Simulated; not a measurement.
**Two runs on Al$_{8}$Ga$_{8}$P$_{16}$H**

System: Al$_{8}$Ga$_{8}$P$_{16}$H (defect cell, 33 atoms in the cell, total charge +1).
Method of run 1: DFT PBE, scalar-relativistic, plane waves, PAW, no spin polarisation.

The structure derives from a Materials Project entry. Text and figures count atoms from 1; the logs count them from 0 in places.

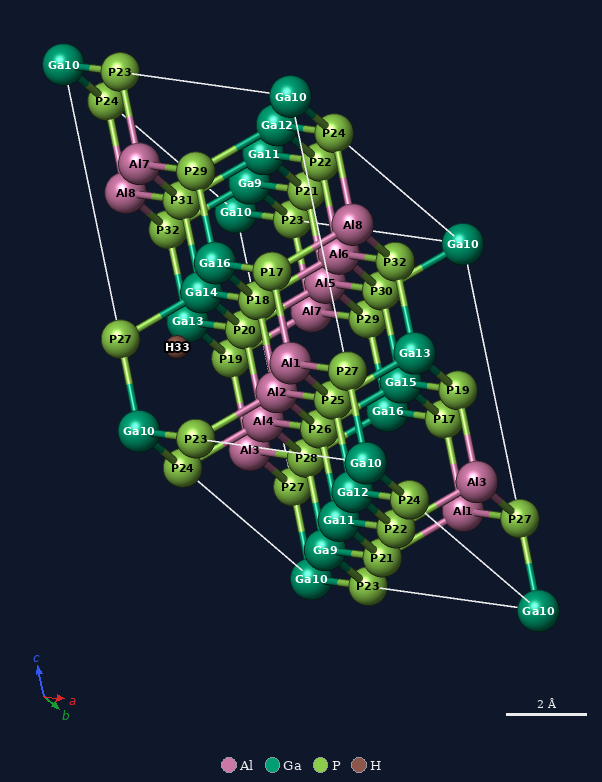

The structure as given in the input (ball-and-stick view of the cell of the calculation, seen at an oblique angle; atoms are numbered from 1 in the order of the input). An atom can appear more than once, as a periodic image.

**Input, run 1**
```yaml
crystal:
  lattice:
    - [0.0, 7.7921502874, 5.5019999419]
    - [0.0, -7.7921502874, 5.5019999419]
    - [7.7921502874, 0.0, -5.5019999419]
  atoms:
    - { symbol: Al, position: [0.750196767, 0.000285912, 0.25] }
    - { symbol: Al, position: [0.4994609393, 0.2494609393, 0.25] }
    - { symbol: Al, position: [0.0005390607, 0.7505390607, 0.25] }
    - { symbol: Al, position: [0.250285912, 0.500196767, 0.25] }
    - { symbol: Al, position: [0.5, 0.75, 0.75] }
    - { symbol: Al, position: [0.749803233, 0.499803233, 0.750089145] }
    - { symbol: Al, position: [0.249714088, -0.000285912, 0.749910855] }
    - { symbol: Al, position: [0.0, 0.25, 0.75] }
    - { symbol: Ga, position: [0.25, 0.7486176316, -0.0013823684] }
    - { symbol: Ga, position: [-0.0013823684, 0.0, -0.0013823684] }
    - { symbol: Ga, position: [0.5003746228, 0.5, 0.0003746228] }
    - { symbol: Ga, position: [0.75, 0.2503746228, 0.0003746228] }
    - { symbol: Ga, position: [-0.0003746228, 0.5, 0.4996253772] }
    - { symbol: Ga, position: [0.25, 0.2513823684, 0.5013823684] }
    - { symbol: Ga, position: [0.75, 0.7496253772, 0.4996253772] }
    - { symbol: Ga, position: [0.5013823684, 0.0, 0.5013823684] }
    - { symbol: P, position: [0.7513099695, 0.0004102792, 0.4999887723] }
    - { symbol: P, position: [0.4992654272, 0.2492654272, 0.4995506733] }
    - { symbol: P, position: [0.0005510117, 0.7505510117, 0.4996129241] }
    - { symbol: P, position: [0.2504102792, 0.5013099695, 0.4999887723] }
    - { symbol: P, position: [0.5013211972, 0.750421507, 1.12277e-05] }
    - { symbol: P, position: [0.7509380876, 0.5009380876, 0.0003870759] }
    - { symbol: P, position: [0.2497147539, -0.0002852461, 0.0004493267] }
    - { symbol: P, position: [0.000421507, 0.2513211972, 1.12277e-05] }
    - { symbol: P, position: [0.7490619124, 0.2494489883, 0.25] }
    - { symbol: P, position: [0.4994489883, 0.4990619124, 0.25] }
    - { symbol: P, position: [1.0007345728, 1.0002852461, 0.25] }
    - { symbol: P, position: [0.2502852461, 0.7507345728, 0.25] }
    - { symbol: P, position: [0.499578493, 0.9995897208, 0.7508996903] }
    - { symbol: P, position: [0.7486900305, 0.7486788028, 0.7491003097] }
    - { symbol: P, position: [0.2495897208, 0.249578493, 0.7508996903] }
    - { symbol: P, position: [0.9986788028, 0.4986900305, 0.7491003097] }
    - { symbol: H, position: [0.25, 0.0, 0.25] }
  host:
    lattice:
      - [3.8960751437, 0.0, 0.0]
      - [0.0, 3.8960751437, 0.0]
      - [0.0, 0.0, 5.5019999419]
    atoms:
      - { symbol: Al, position: [0.5, 0.5, 0.5] }
      - { symbol: Ga, position: [0.0, 0.0, 0.0] }
      - { symbol: P, position: [0.0, 0.5, 0.2511565534] }
      - { symbol: P, position: [0.5, 0.0, 0.7488434466] }
total_charge: 1
basis:
  ecutwfc: 420
  xc_grid: 2
kpoints:
  mp_grid: { grid: [2, 2, 2], shift: [0.5, 0.5, 0.5] }
hamiltonian:
  xc: pbe
scf:
  occupations: { method: gaussian, width: 0.01 }
output:
  forces: true
  stress: false
  eigenvalues: true
  charged_corrections:
    defect_position: [0.25, 0.0, 0.25]
    epsilon: [[11.5754, 0.0, 0.0], [0.0, 11.5754, 0.0], [0.0, 0.0, 11.6347]]
  write_density: true
  write_potential: true
  elf: true
  volumetric_format: npy
relax:
  adjacent_minimum: "off"
  f_tol: 0.025
  max_steps: 45
```

Launched with:
```bash
dft run input.yaml --threads 4 --pin off --max-ram 10240MiB --backend cpu --events-out ev --progress --plain --runs-dir out
```

Hardware: 4 threads of Intel Xeon @ 2.60GHz (Ice Lake), 24 GiB of memory available, shared host.

**Output, shortened to warnings, some set-up lines, iterations and results (run 1)**
```
Basis set: ecut = 420 eV, 13067 PW (Γ), exchange–correlation on 128×128×128 points (8 copies of the dense FFT grid, shifted against one another)
Symmetry: 8 space group operations
k-points: 3 of 8 (time reversal used)
Initial density: superposition of atomic densities (neutral atoms scaled as one to the charged cell's electrons: chi_scale 0, normalization atom), corrected by the library's trained network
[...]
SCF iter   1: F=—  HF=-46692.166791 eV  |F-HF|=—  |Δ(HF+E_count)|=         —  Δρ=1.58e-2  dr2=2.45e0  ethr=1.77e-3  ⟨swp⟩=8.0  Hψ=1858  notcnv=0  defer=31
SCF iter   2: F=—  HF=-46691.473636 eV  |F-HF|=—  |Δ(HF+E_count)|=   6.93e-1  Δρ=3.73e-3  dr2=1.59e-1  ethr=1.18e-3  ⟨swp⟩=3.0  Hψ=832  notcnv=0  defer=75
SCF iter   3: F=—  HF=-46691.394806 eV  |F-HF|=—  |Δ(HF+E_count)|=   7.88e-2  Δρ=2.09e-3  dr2=3.38e-2  ethr=7.64e-5  ⟨swp⟩=3.0  Hψ=690  notcnv=0  defer=75
SCF iter   4: F=—  HF=-46691.385391 eV  |F-HF|=—  |Δ(HF+E_count)|=   9.41e-3  Δρ=5.28e-4  dr2=1.91e-3  ethr=1.62e-5  ⟨swp⟩=3.0  Hψ=695  notcnv=0  defer=75
SCF iter   5: F=—  HF=-46691.387247 eV  |F-HF|=—  |Δ(HF+E_count)|=   1.86e-3  Δρ=2.43e-4  dr2=2.66e-4  ethr=9.20e-7  ⟨swp⟩=2.0  Hψ=747  notcnv=0  defer=75
[... 14 lines ...]
SCF iter   4: F=—  HF=-46691.463058 eV  |F-HF|=—  |Δ(HF+E_count)|=   2.68e-4  Δρ=2.37e-5  dr2=3.65e-6  ethr=9.06e-9  ⟨swp⟩=2.0  Hψ=648  notcnv=0  defer=75
SCF iter   5: F=—  HF=-46691.463057 eV  |F-HF|=—  |Δ(HF+E_count)|=   8.00e-7  Δρ=6.40e-6  dr2=3.14e-7  ethr=1.75e-9  ⟨swp⟩=2.0  Hψ=646  notcnv=0  defer=75
SCF iter   6: F=-46691.463058 eV  HF=-46691.463058 eV  |F-HF|=4.33e-8  |Δ(HF+E_count)|=   1.50e-7  Δρ=2.32e-6  dr2=4.25e-8  ethr=4.81e-11  ⟨swp⟩=17.7  Hψ=3314  notcnv=0
SCF 3 converged in 6 iterations: F = -46691.463058 eV  dr2 = 4.25e-8
relax step   3: F+E_penalty+E_count = -46691.46305756 eV  Δ(F+E_penalty+E_count) = -3.557e-3 eV  max|allowed force component| = 1.397e-2 eV/Å  Δτ_max = 0.0131 Å  (6 SCF …
SCF converged after 6 iterations
Free energy (F): -46691.463058 eV
Harris-Foulkes:  -46691.463058 eV  (|F-HF|=4.33e-8)
Internal energy: -46691.463058 eV  (E = F + TS)
E sigma→0 (E₀):  -46691.463058 eV
Fermi energy:    5.522651 eV
--- Per-component energies (eV) ---
  E_band       = -540.388655
  E_kinetic    = 2226.497791
  E_local      = -20803.501856  (includes V_loc(G=0)·N_el)
  E_nonlocal   = 4026.299300
  E_hartree    = 9560.398837
  E_xc         = -1850.244964
  E_vxc        = -1661.939057  (∫ρ·V_xc dr)
  E_paw        = -28764.744746  (= ΣΔE_a)
  E_vpaw       = -3448.542009  (= ΣTr[D̂ρ^β])
  E_aug_tail   = -0.001503  (compensation charges beyond the density's cutoff)
  E_ewald      = -11086.165917
  E_smearing   = -0.000000  (= −TS)
  E_closure    = 0.000000  (closes the sum)
  E_deformation_potential = 12.473838  (in the stress; not in F)
  Σ components = -46691.463058   (vs F -46691.463058, Δ=0.00e0)
--- Forces (eV/Å), atoms counted from 1 ---
  atom   1  Al     0.00000000    -0.01397343    -0.01087448
  atom   2  Al    -0.00000000     0.00000000    -0.01181786
  atom   3  Al     0.00000000     0.00000000     0.01181786
  atom   4  Al     0.00000000     0.01397343    -0.01087448
  atom   5  Al    -0.00000000     0.00000000     0.00000000
  atom   6  Al     0.01397343     0.00000000     0.01087448
  atom   7  Al    -0.01397343     0.00000000     0.01087448
  atom   8  Al    -0.00000000    -0.00000000     0.00000000
  atom   9  Ga     0.00376161    -0.00376161    -0.00000000
  atom  10  Ga     0.00376161     0.00376161     0.00000000
  atom  11  Ga     0.00072711     0.00072711     0.00000000
  atom  12  Ga     0.00072711    -0.00072711     0.00000000
  atom  13  Ga    -0.00072711    -0.00072711    -0.00000000
  atom  14  Ga    -0.00376161     0.00376161     0.00000000
  atom  15  Ga    -0.00072711     0.00072711     0.00000000
  atom  16  Ga    -0.00376161    -0.00376161    -0.00000000
  atom  17  P     -0.00642328    -0.00020843     0.00445568
  atom  18  P     -0.00837129     0.00000000    -0.00416940
  atom  19  P      0.00657761     0.00000000     0.00198013
  atom  20  P     -0.00642328     0.00020843     0.00445568
  atom  21  P      0.00642328    -0.00020843     0.00445568
  atom  22  P     -0.00657761     0.00000000     0.00198013
  atom  23  P      0.00837129     0.00000000    -0.00416940
  atom  24  P      0.00642328     0.00020843     0.00445568
  atom  25  P      0.00000000     0.00657761    -0.00198013
  atom  26  P      0.00000000    -0.00657761    -0.00198013
  atom  27  P      0.00000000     0.00837129     0.00416940
  atom  28  P      0.00000000    -0.00837129     0.00416940
  atom  29  P     -0.00020843    -0.00642328    -0.00445568
[...]
```

For run 2 the input was changed thus:
```diff
-total_charge: 1
+total_charge: -1
-  write_density: true
-  write_potential: true
-  elf: true
-  volumetric_format: npy
```

How does run 2 compare with run 1?

The total energies belong to different systems, so their difference says nothing on which is more stable or more accurate. The gap on the mesh goes from 0.53 to 0.68 eV. A charged cell is computed with a uniform neutralising background, so its energy and pressure depend on the cell and aren't those of a real crystal. The SCF takes 19 iterations over all geometry steps against 18.

**Output, shortened to warnings, some set-up lines, iterations and results (run 2)**
```
Basis set: ecut = 420 eV, 13067 PW (Γ), exchange–correlation on 128×128×128 points (8 copies of the dense FFT grid, shifted against one another)
Symmetry: 8 space group operations
k-points: 3 of 8 (time reversal used)
Initial density: superposition of atomic densities (neutral atoms scaled as one to the charged cell's electrons: chi_scale 0, normalization atom), corrected by the library's trained network
[...]
SCF iter   1: F=—  HF=-46679.219901 eV  |F-HF|=—  |Δ(HF+E_count)|=         —  Δρ=1.48e-2  dr2=1.95e0  ethr=1.77e-3  ⟨swp⟩=8.7  Hψ=2208  notcnv=0  defer=17
SCF iter   2: F=—  HF=-46678.656200 eV  |F-HF|=—  |Δ(HF+E_count)|=   5.64e-1  Δρ=3.36e-3  dr2=1.30e-1  ethr=9.28e-4  ⟨swp⟩=3.0  Hψ=829  notcnv=0  defer=78
SCF iter   3: F=—  HF=-46678.584694 eV  |F-HF|=—  |Δ(HF+E_count)|=   7.15e-2  Δρ=2.21e-3  dr2=3.69e-2  ethr=6.17e-5  ⟨swp⟩=2.7  Hψ=685  notcnv=0  defer=78
SCF iter   4: F=—  HF=-46678.575080 eV  |F-HF|=—  |Δ(HF+E_count)|=   9.61e-3  Δρ=5.74e-4  dr2=2.74e-3  ethr=1.76e-5  ⟨swp⟩=3.0  Hψ=687  notcnv=0  defer=78
SCF iter   5: F=—  HF=-46678.577159 eV  |F-HF|=—  |Δ(HF+E_count)|=   2.08e-3  Δρ=2.90e-4  dr2=5.69e-4  ethr=1.31e-6  ⟨swp⟩=2.0  Hψ=750  notcnv=0  defer=78
[... 17 lines ...]
relax step   3: F+E_penalty+E_count = -46678.60013186 eV  Δ(F+E_penalty+E_count) = -2.149e-3 eV  max|allowed force component| = 1.355e-2 eV/Å  Δτ_max = 0.0169 Å  (5 SCF …
SCF iter   1: F=—  HF=-46678.600046 eV  |F-HF|=—  |Δ(HF+E_count)|=         —  Δρ=4.56e-6  dr2=1.59e-7  ethr=7.52e-11  ⟨swp⟩=1.0  Hψ=978  notcnv=0
SCF iter   2: F=-46678.600132 eV  HF=-46678.600132 eV  |F-HF|=4.59e-8  |Δ(HF+E_count)|=   8.63e-5  Δρ=2.48e-6  dr2=4.76e-8  ethr=4.76e-11  ⟨swp⟩=3.0  Hψ=1481  notcnv=0
SCF 4 converged in 2 iterations: F = -46678.600132 eV  dr2 = 4.76e-8
relax step   4: F+E_penalty+E_count = -46678.60013195 eV  Δ(F+E_penalty+E_count) = -8.837e-8 eV  max|allowed force component| = 1.358e-2 eV/Å  Δτ_max = 0.0000 Å  (2 SCF …
SCF converged after 2 iterations
Free energy (F): -46678.600132 eV
Harris-Foulkes:  -46678.600132 eV  (|F-HF|=4.59e-8)
Internal energy: -46678.600132 eV  (E = F + TS)
E sigma→0 (E₀):  -46678.600132 eV
Fermi energy:    7.289118 eV
--- Per-component energies (eV) ---
  E_band       = -532.428637
  E_kinetic    = 2254.188910
  E_local      = -20787.477314  (includes V_loc(G=0)·N_el)
  E_nonlocal   = 4029.853965
  E_hartree    = 9552.342136
  E_xc         = -1870.989048
  E_vxc        = -1688.712218  (∫ρ·V_xc dr)
  E_paw        = -28763.494757  (= ΣΔE_a)
  E_vpaw       = -3444.956310  (= ΣTr[D̂ρ^β])
  E_aug_tail   = -0.001864  (compensation charges beyond the density's cutoff)
  E_ewald      = -11093.022159
  E_smearing   = -0.000000  (= −TS)
  E_closure    = 0.000000  (closes the sum)
  E_deformation_potential = -12.473838  (in the stress; not in F)
  Σ components = -46678.600132   (vs F -46678.600132, Δ=0.00e0)
--- Forces (eV/Å), atoms counted from 1 ---
  atom   1  Al     0.00000000    -0.00461357    -0.00234387
  atom   2  Al    -0.00000000     0.00000000    -0.01358481
  atom   3  Al    -0.00000000     0.00000000     0.01358481
  atom   4  Al     0.00000000     0.00461357    -0.00234387
  atom   5  Al    -0.00000000     0.00000000     0.00000000
  atom   6  Al     0.00461357     0.00000000     0.00234387
  atom   7  Al    -0.00461357     0.00000000     0.00234387
  atom   8  Al    -0.00000000    -0.00000000     0.00000000
  atom   9  Ga    -0.00128640     0.00128640     0.00000000
  atom  10  Ga    -0.00128640    -0.00128640    -0.00000000
  atom  11  Ga     0.00131261     0.00131261     0.00000000
  atom  12  Ga     0.00131261    -0.00131261     0.00000000
  atom  13  Ga    -0.00131261    -0.00131261     0.00000000
  atom  14  Ga     0.00128640    -0.00128640     0.00000000
  atom  15  Ga    -0.00131261     0.00131261     0.00000000
  atom  16  Ga     0.00128640     0.00128640     0.00000000
  atom  17  P     -0.00424817    -0.00109860     0.00441945
  atom  18  P      0.00661453     0.00000000     0.00840574
  atom  19  P      0.00041678     0.00000000    -0.00601050
  atom  20  P     -0.00424817     0.00109860     0.00441945
  atom  21  P      0.00424817    -0.00109860     0.00441945
  atom  22  P     -0.00041678     0.00000000    -0.00601050
  atom  23  P     -0.00661453     0.00000000     0.00840574
  atom  24  P      0.00424817     0.00109860     0.00441945
  atom  25  P      0.00000000     0.00041678     0.00601050
  atom  26  P      0.00000000    -0.00041678     0.00601050
  atom  27  P      0.00000000    -0.00661453    -0.00840574
  atom  28  P      0.00000000     0.00661453    -0.00840574
  atom  29  P     -0.00109860    -0.00424817    -0.00441945
[...]
```

**The two runs side by side**

| quantity | run 1 | run 2 |
| --- | --- | --- |
| outcome | converged | converged |
| free energy per atom (eV) | −1414.8928 | −1414.5030 |
| gap on the mesh (eV) | 0.53 | 0.68 |
| largest force (eV/Å) | 0.018 | 0.014 |
| SCF iterations | 18 | 19 |
| irreducible k-points | 3 | 3 |
| wall time (shared host) | 27 s | 27 s |

For both runs: The cell is charged and computed with a neutralising background, so its energy and pressure depend on the cell and aren't those of a real crystal.
